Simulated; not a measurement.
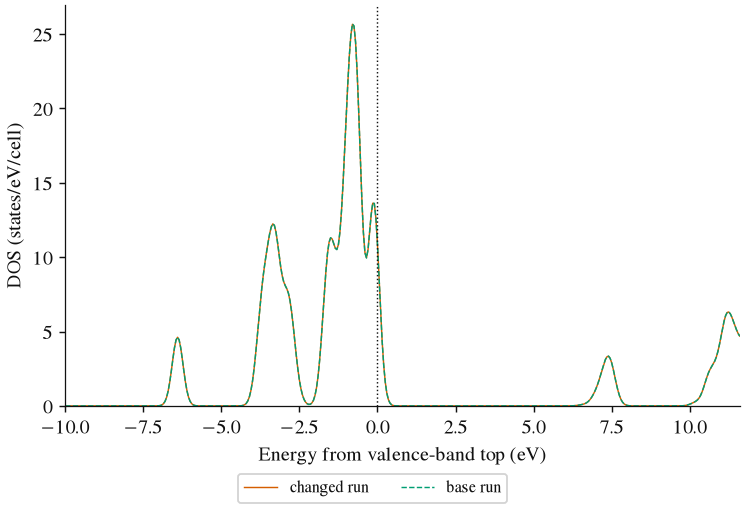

Densities of states of two runs on CsSbF$_{6}$, space group R-3 (No. 148), 8 atoms in the cell, each from its own valence-band top, built from the levels of each run's k mesh with Gaussians 0.4 eV wide, which blur the band edges.

Base run: DFT with r2SCAN, PAW plane waves, no spin polarisation, 4×4×4 k mesh, 500 eV cutoff, Fermi-Dirac smearing of 0.1 eV.

The second run changes scf.occupations.method from fermi_dirac to cold and scf.occupations.width from the default to 0.2 eV.

Q: What do the changes do to the electronic structure?

A: Almost nothing at this scale: the two curves lie nearly on top of each other. Both runs have a gap of 6.60 eV on their mesh. The free energy is unchanged within 0.1 meV an atom. The setting looks careless but does no harm here: the run ends within 1 meV an atom of the base.

On the base run: The atoms aren't at rest in this cell (largest force 0.4 eV/Å), so the relaxed material can differ. Spin-orbit coupling is left out, which matters for Sb.

Of two timed runs behind this (inputs of 8 atoms), the shorter took 8 s of wall time and the longer 8.1 s, on one thread of Intel Xeon 6975P-C (Granite Rapids). The hosts were shared with other jobs. The program was a development build.
